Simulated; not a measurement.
Band-structure calculation, with input and output: LaTl$_{3}$ (part 2 of 2)

The same run, continued: LaTl$_{3}$ (Pm-3m, 4 atoms in the cell); DFT, PBEsol, all-electron LAPW, scalar-relativistic, no spin polarisation; 8×8×8 k-mesh, Fermi–Dirac smearing of 0.05 eV. The structure derives from an entry of the Crystallography Open Database.

**File dos.tsv**
```
# E-E_F[eV]	g_bin_mean(E)[states/eV]	N(E)
# format = dft-dos/2
# fermi_ev = 16.873021
# fermi_mp_grid = 8 8 8
# fermi_mp_shift = 0 0 0
# tetrahedron_fermi_ev = 16.826343
# g_bin_mean(E): the states in a bin one row spacing wide, centred on E, divided by that spacing. States that the method places at a single energy (under output.dos.method: tetrahedron, those of a tetrahedron whose four corners have one energy) are counted whole in the row whose bin holds that energy (on the edge of two bins, in the lower row). The sum of g_bin_mean over a run of rows, times the row spacing, is the number of states from half a spacing under the first of them to half a spacing over the last (a plain sum, not the trapezoid rule).
-14.000000	0.000000e0	9.200000e1
-13.800000	0.000000e0	9.200000e1
-13.600000	0.000000e0	9.200000e1
-13.400000	0.000000e0	9.200000e1
-13.200000	0.000000e0	9.200000e1
-13.000000	0.000000e0	9.200000e1
-12.800000	0.000000e0	9.200000e1
-12.600000	0.000000e0	9.200000e1
-12.400000	0.000000e0	9.200000e1
-12.200000	0.000000e0	9.200000e1
-12.000000	0.000000e0	9.200000e1
-11.800000	1.283140e0	9.200000e1
-11.600000	2.804494e1	9.434789e1
-11.400000	4.003718e1	1.019747e2
-11.200000	5.160410e1	1.116466e2
-11.000000	2.423583e1	1.190687e2
-10.800000	4.794812e0	1.220000e2
-10.600000	0.000000e0	1.220000e2
-10.400000	0.000000e0	1.220000e2
-10.200000	0.000000e0	1.220000e2
-10.000000	0.000000e0	1.220000e2
-9.800000	0.000000e0	1.220000e2
-9.600000	0.000000e0	1.220000e2
-9.400000	1.750645e-2	1.220000e2
-9.200000	2.023883e-1	1.220200e2
-9.000000	3.067760e-1	1.220713e2
-8.800000	4.262478e-1	1.221462e2
-8.600000	5.075118e-1	1.222389e2
-8.400000	6.073781e-1	1.223501e2
-8.200000	7.496273e-1	1.224841e2
-8.000000	9.382601e-1	1.226523e2
-7.800000	1.190197e0	1.228625e2
-7.600000	1.261682e0	1.231193e2
-7.400000	1.152213e0	1.233582e2
-7.200000	1.027142e0	1.235786e2
-7.000000	7.492433e-1	1.237589e2
-6.800000	6.500731e-1	1.238920e2
-6.600000	7.236943e-1	1.240263e2
-6.400000	9.259330e-1	1.241882e2
-6.200000	1.213037e0	1.243986e2
-6.000000	2.317372e0	1.247257e2
-5.800000	2.982502e0	1.253203e2
-5.600000	2.402817e0	1.258235e2
-5.400000	1.747166e0	1.262378e2
-5.200000	1.495578e0	1.265792e2
-5.000000	1.504808e0	1.268622e2
-4.800000	1.133934e0	1.271360e2
-4.600000	1.080148e0	1.273514e2
-4.400000	9.902748e-1	1.275602e2
-4.200000	9.917518e-1	1.277677e2
-4.000000	5.331267e-1	1.279293e2
-3.800000	1.552202e-1	1.279865e2
-3.600000	1.639158e-2	1.279998e2
-3.400000	0.000000e0	1.280000e2
-3.200000	1.190415e-8	1.280000e2
-3.000000	3.260305e-3	1.280001e2
-2.800000	5.537434e-2	1.280033e2
-2.600000	2.519221e-1	1.280294e2
-2.400000	7.549037e-1	1.281179e2
-2.200000	1.653445e0	1.283762e2
-2.000000	1.391252e0	1.286920e2
-1.800000	1.289741e0	1.289534e2
-1.600000	1.895393e0	1.292242e2
-1.400000	2.151282e0	1.296768e2
-1.200000	2.863983e0	1.301262e2
-1.000000	4.437553e0	1.308839e2
-0.800000	3.958053e0	1.318042e2
-0.600000	2.702599e0	1.324203e2
-0.400000	2.813761e0	1.329428e2
-0.200000	3.104693e0	1.335741e2
0.000000	2.071406e0	1.341139e2
0.200000	1.064193e0	1.343902e2
0.400000	2.375852e0	1.346482e2
0.600000	3.864660e0	1.353730e2
0.800000	1.222544e0	1.358807e2
1.000000	1.839273e0	1.361361e2
1.200000	2.905104e0	1.365905e2
1.400000	5.580165e0	1.374219e2
1.600000	6.930886e0	1.388409e2
1.800000	1.194354e1	1.402356e2
2.000000	3.367654e1	1.456737e2
2.200000	8.439655e0	1.496350e2
2.400000	5.066389e0	1.507878e2
2.600000	6.769639e0	1.518193e2
2.800000	5.789934e0	1.532487e2
3.000000	5.390393e0	1.543171e2
3.200000	4.542242e0	1.553039e2
3.400000	3.804445e0	1.561457e2
3.600000	3.377530e0	1.568611e2
3.800000	2.786590e0	1.574982e2
4.000000	2.382093e0	1.580172e2
4.200000	2.474903e0	1.584488e2
4.400000	3.454807e0	1.590505e2
4.600000	2.566076e0	1.597264e2
4.800000	1.514290e0	1.600831e2
5.000000	1.854360e0	1.603930e2
5.200000	2.639116e0	1.608563e2
5.400000	2.654696e0	1.614116e2
5.600000	1.437501e0	1.618101e2
5.800000	2.516325e-1	1.619937e2
6.000000	2.329978e-3	1.620000e2
6.200000	0.000000e0	1.620000e2
6.400000	0.000000e0	1.620000e2
6.600000	0.000000e0	1.620000e2
6.800000	0.000000e0	1.620000e2
7.000000	0.000000e0	1.620000e2
7.200000	0.000000e0	1.620000e2
7.400000	0.000000e0	1.620000e2
7.600000	0.000000e0	1.620000e2
7.800000	0.000000e0	1.620000e2
8.000000	0.000000e0	1.620000e2
```

**File populations.tsv**
```
# site	symbol	l	j	q
# orbitals = lowdin
# n_electrons = 300.000000
# spilling = 0.000105
# projection_atom_La: 1s2 2s2 2p6 3s2 3p6 3d10 4s2 4p6 4d10 4f0 5s2 5p6 5d1 6s2
# projection_atom_Tl: 1s2 2s2 2p6 3s2 3p6 3d10 4s2 4p6 4d10 4f14 5s2 5p6 5d10 6s2 6p1
0	La	0_1S	-	1.999999
0	La	0_2S	-	1.999948
0	La	0_3S	-	1.999281
0	La	0_4S	-	1.992136
0	La	0_5S	-	1.892997
0	La	0_6S	-	0.336696
0	La	1_2P	-	6.000000
0	La	1_3P	-	5.999989
0	La	1_4P	-	5.999381
0	La	1_5P	-	5.921639
0	La	2_3D	-	9.999998
0	La	2_4D	-	9.999802
0	La	2_5D	-	2.387624
0	La	3_4F	-	0.153056
1	Tl	0_1S	-	2.000000
1	Tl	0_2S	-	1.999987
1	Tl	0_3S	-	1.999837
1	Tl	0_4S	-	1.998447
1	Tl	0_5S	-	1.981873
1	Tl	0_6S	-	1.372201
1	Tl	1_2P	-	6.000000
1	Tl	1_3P	-	5.999998
1	Tl	1_4P	-	5.999877
1	Tl	1_5P	-	5.989817
1	Tl	1_6P	-	1.800261
1	Tl	2_3D	-	10.000000
1	Tl	2_4D	-	9.999993
1	Tl	2_5D	-	9.953030
1	Tl	3_4F	-	13.999995
2	Tl	0_1S	-	2.000000
2	Tl	0_2S	-	1.999987
2	Tl	0_3S	-	1.999837
2	Tl	0_4S	-	1.998447
2	Tl	0_5S	-	1.981873
2	Tl	0_6S	-	1.372201
2	Tl	1_2P	-	6.000000
2	Tl	1_3P	-	5.999998
2	Tl	1_4P	-	5.999877
2	Tl	1_5P	-	5.989817
2	Tl	1_6P	-	1.800261
2	Tl	2_3D	-	10.000000
2	Tl	2_4D	-	9.999993
2	Tl	2_5D	-	9.953030
2	Tl	3_4F	-	13.999995
3	Tl	0_1S	-	2.000000
3	Tl	0_2S	-	1.999987
3	Tl	0_3S	-	1.999837
3	Tl	0_4S	-	1.998447
3	Tl	0_5S	-	1.981873
3	Tl	0_6S	-	1.372201
3	Tl	1_2P	-	6.000000
3	Tl	1_3P	-	5.999998
3	Tl	1_4P	-	5.999877
3	Tl	1_5P	-	5.989817
3	Tl	1_6P	-	1.800261
3	Tl	2_3D	-	10.000000
3	Tl	2_4D	-	9.999993
3	Tl	2_5D	-	9.953030
3	Tl	3_4F	-	13.999995
```

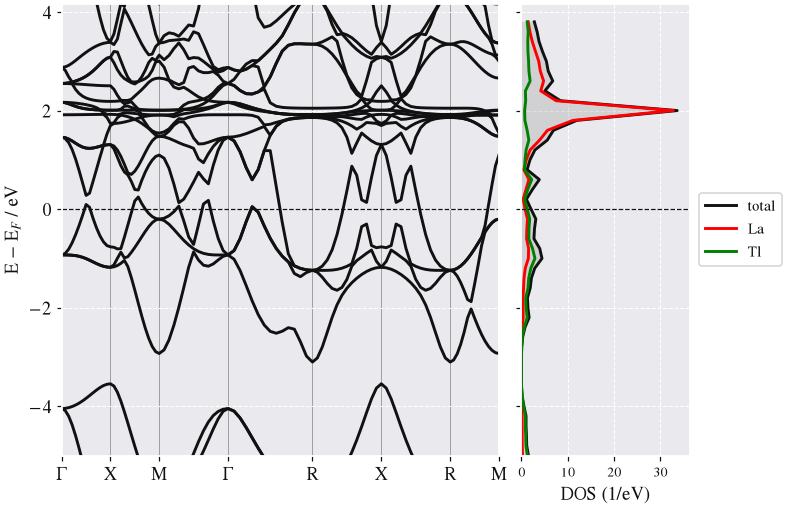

Fig. 1: Band structure along Γ–X–M–Γ–R–X–R–M and density of states (projected on atomic shells), with energies from the Fermi level. Bands cross the Fermi level: a metal at this level of theory.

The run was set up as follows.

**Input**
```yaml
crystal:
  lattice:
    - [4.799, 0.0, 0.0]
    - [0.0, 4.799, 0.0]
    - [0.0, 0.0, 4.799]
  atoms:
    - { symbol: La, position: [0.0, 0.0, 0.0] }
    - { symbol: Tl, position: [0.0, 0.5, 0.5] }
    - { symbol: Tl, position: [0.5, 0.0, 0.5] }
    - { symbol: Tl, position: [0.5, 0.5, 0.0] }
kpoints:
  mp_grid: { grid: [8, 8, 8] }
  band_path:
    path:
      - [0.0, 0.0, 0.0]
      - [0.0, 0.5, 0.0]
      - [0.5, 0.5, 0.0]
      - [0.0, 0.0, 0.0]
      - [0.5, 0.5, 0.5]
      - [0.0, 0.5, 0.0]
      - [0.5, 0.5, 0.5]
      - [0.5, 0.5, 0.0]
    npoints: 14
scf:
  occupations: { method: fermi_dirac, width: 0.05 }
hamiltonian:
  xc: pbesol
  pseudopotentials: { kind: all_electron, lapw: { basis_error: 0.001 } }
output:
  forces: true
  stress: true
  eigenvalues: true
  fatbands: true
  populations: true
  dos: { projected: true, de: 0.2, e_range: [-14, 8] }
```

Launch command:
```bash
dft run input.yaml --threads 1 --pin off --max-ram 4096MiB --backend cpu --events-out ev --progress --plain --runs-dir out
```

**Key numbers**

| quantity | value |
| --- | --- |
| outcome | converged |
| space group (tolerance 0.01 Å) | Pm-3m (221) |
| electrons in bands | 134 |
| free energy | −1882904.3780 eV |
| Fermi energy | 16.873 eV |
| pressure | −0.15 GPa |
| electronic character | metal |
| largest force (length of the vector) | under 0.001 eV/Å |
| hardware | 1 thread of Arm Neoverse V2, 24 GiB of memory available, shared host |
| wall time | 2.3 min |
| peak memory | 0.61 GiB |

**Notes**

Spin–orbit coupling is left out, which matters for Tl.
